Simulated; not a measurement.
# Calculations on Ge

Part 1: Scan

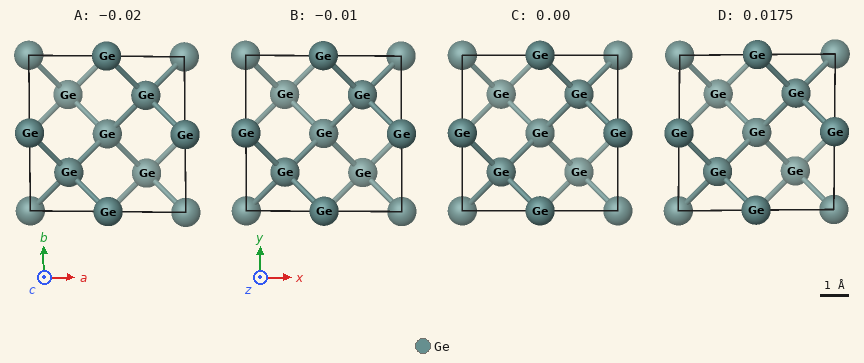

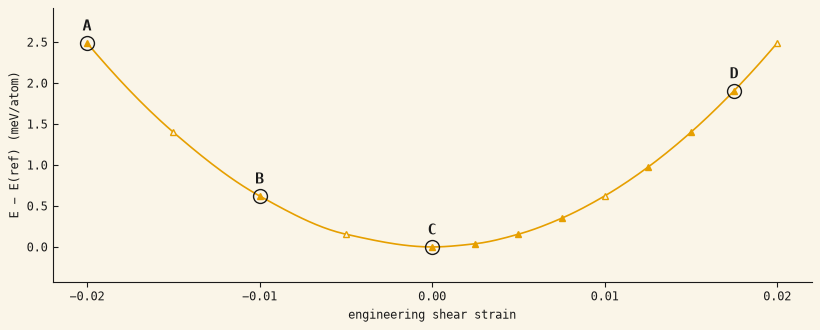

Energy scan for solid Ge (Fd-3m), in which the cell is strained in shear in the xy plane, with the atoms kept at their fractional coordinates. x, y and z are the Cartesian axes of the input. The lettered frames are marked on the plot. Hollow markers are points alike by symmetry, not computed again. The picture is a ball-and-stick view of the conventional cell (4 times the calculation's cell), seen along the c axis. Lengths and directions refer to the drawn axes.

The calculation used DFT PBE, scalar-relativistic, plane waves, PAW. Settings: plane-wave cutoff 420 eV; k-point mesh 14 × 14 × 14; occupations gaussian; smearing width 0.15 eV; no spin polarisation. Energies (free energies at the smearing named) are counted from the cell as listed in its source, which wasn't relaxed.

**Read off the main features of the energy profile.**

The lowest computed point lies at the strain 0.00 (0.00 meV/atom). At the ends of the scan the energy is 2.49 meV/atom (−0.02) and 2.49 meV/atom (0.02). The unrelaxed reference is under a pressure of 3.7 GPa. The distortion takes the space group from Fd-3m to Imma. At the strain −0.02 the cell of the drawing goes γ 90.0° → 91.1°.

The computed points:

| engineering shear strain | E − E(ref) (meV/atom) |
| --- | --- |
| −0.0200 | 2.49 |
| −0.0150 | 1.40 |
| −0.0100 | 0.62 |
| −0.0050 | 0.16 |
| 0.0000 | 0.00 |
| 0.0025 | 0.04 |
| 0.0050 | 0.16 |
| 0.0075 | 0.35 |
| 0.0100 | 0.62 |
| 0.0125 | 0.97 |
| 0.0150 | 1.40 |
| 0.0175 | 1.91 |
| 0.0200 | 2.49 |

Points that are alike by symmetry were computed once.

Part 2: Scan

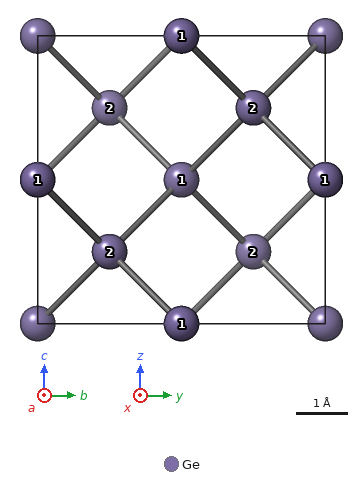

Energy scan for a crystal of Ge (Fd-3m), in which the cell is strained equally along x and y and separately along z, with the atoms kept at their fractional coordinates. x, y and z are the Cartesian axes of the input. The picture shows the reference cell. Style: ball-and-stick. Shown: the conventional cell (4 times the calculation's cell), along the a axis. Lengths and directions refer to the drawn axes.

Theory: DFT PBE, scalar-relativistic, plane waves, PAW. Settings: plane-wave cutoff 420 eV; k-point mesh 14 × 14 × 14; occupations gaussian; smearing width 0.15 eV; no spin polarisation. Energies (free energies at the smearing named) are counted from the cell as listed in its source, which wasn't relaxed.

Input file:
```yaml
crystal:
  lattice:
    - [0.0, 2.82877, 2.82877]
    - [2.82877, 0.0, 2.82877]
    - [2.82877, 2.82877, 0.0]
  atoms:
    - { symbol: Ge, position: [0.5, 0.5, 0.5] }
    - { symbol: Ge, position: [0.75, 0.75, 0.75] }
basis:
  ecutwfc: 420
kpoints:
  mp_grid: { grid: [14, 14, 14] }
hamiltonian:
  xc: pbe
scf:
  occupations: { method: gaussian, width: 0.15 }
output:
  forces: true
  stress: true
  eigenvalues: true
```

Run as
```bash
dft run input.yaml --threads 1 --pin off --max-ram 2560MiB --backend cpu --events-out ev --progress --plain --runs-dir out
```

Question: Predict the energy profile on a grid with rows −0.050, −0.025, 0.000, 0.025, 0.050 and columns −0.050, −0.025, 0.000, 0.025, 0.050 (strain along x and y; strain along z).

Answer: Rows: strain along x and y; columns: strain along z; values in meV/atom.

```csv
,−0.050,−0.025,0.000,0.025,0.050
−0.050,218.9,162.4,121.1,94.0,79.9
−0.025,113.1,70.9,42.1,25.7,20.7
0.000,48.6,18.5,0.0,−7.7,−5.4
0.025,18.2,−1.8,−11.8,−12.2,−4.0
0.050,15.5,4.0,1.3,6.7,19.9
```

In pairs of (strain along x and y; strain along z): the lowest computed point lies at (0.025, 0.025) (−12.2 meV/atom), the highest at (−0.050, −0.050) (218.9 meV/atom). The valley is tilted: raising the in-plane strain is made harder by raising the strain along z. Over the ranges scanned the energy rises more along the first axis, the in-plane strain. The pressure runs from −4.3 GPa at (0.050, 0.050) to 20.2 GPa at (−0.050, −0.050).

As a map, interpolated between the computed points (dots):

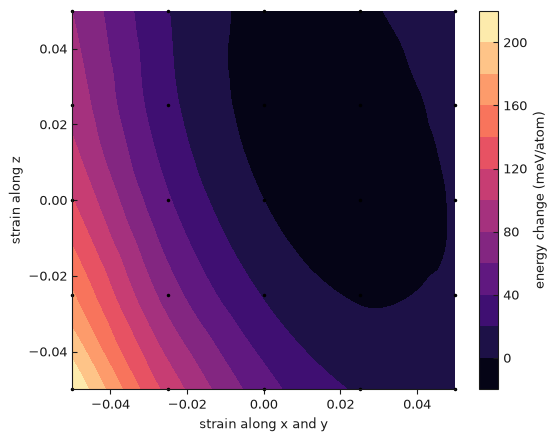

Part 3: Energy map

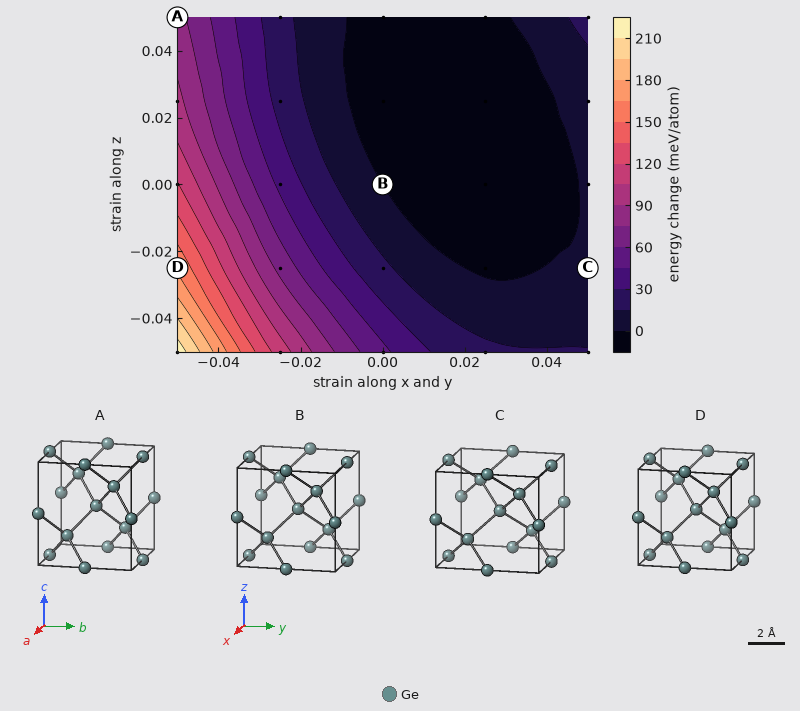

A crystal of Ge (Fd-3m): the cell is strained equally along x and y and separately along z, with the atoms kept at their fractional coordinates. x, y and z are the Cartesian axes of the input. The map is interpolated between the computed points (dots). The lettered frames are marked on it. The picture is a ball-and-stick view of the conventional cell (4 times the calculation's cell), seen slightly off an axis. Lengths and directions refer to the drawn axes.

Computed with DFT PBE, scalar-relativistic, plane waves, PAW. Set-up: plane-wave cutoff 420 eV; k-point mesh 14 × 14 × 14; occupations gaussian; smearing width 0.15 eV; no spin polarisation. Energies (free energies at the smearing named) are counted from the cell as listed in its source, which wasn't relaxed.

> Where is the lowest point of the map, and what else does it tell?

In pairs of (strain along x and y; strain along z): the lowest computed point lies at (0.025, 0.025) (−12.2 meV/atom), the highest at (−0.050, −0.050) (218.9 meV/atom). The valley is tilted: raising the in-plane strain is made harder by raising the strain along z. Over the ranges scanned the energy rises more along the first axis, the in-plane strain. The pressure runs from −4.3 GPa at (0.050, 0.050) to 20.2 GPa at (−0.050, −0.050). The frames lie at A (−0.050, 0.050): 79.9 meV/atom, B (0.000, 0.000): 0.0 meV/atom, C (0.050, −0.025): 4.0 meV/atom, D (−0.050, −0.025): 162.4 meV/atom.

The computed points:

Rows: strain along x and y; columns: strain along z; values in meV/atom.

```
        −0.050  −0.025  0.000  0.025  0.050
−0.050   218.9   162.4  121.1   94.0   79.9
−0.025   113.1    70.9   42.1   25.7   20.7
 0.000    48.6    18.5    0.0   −7.7   −5.4
 0.025    18.2    −1.8  −11.8  −12.2   −4.0
 0.050    15.5     4.0    1.3    6.7   19.9
```

Cost: 32 of the runs behind this (PBE single point; inputs of 2 atoms) needed 3.8 to 17 s of wall time each (median 10 s), on one thread of AMD EPYC 7R43 (Zen 3) or Arm Neoverse V1. The hosts were shared, and the program was a development build.
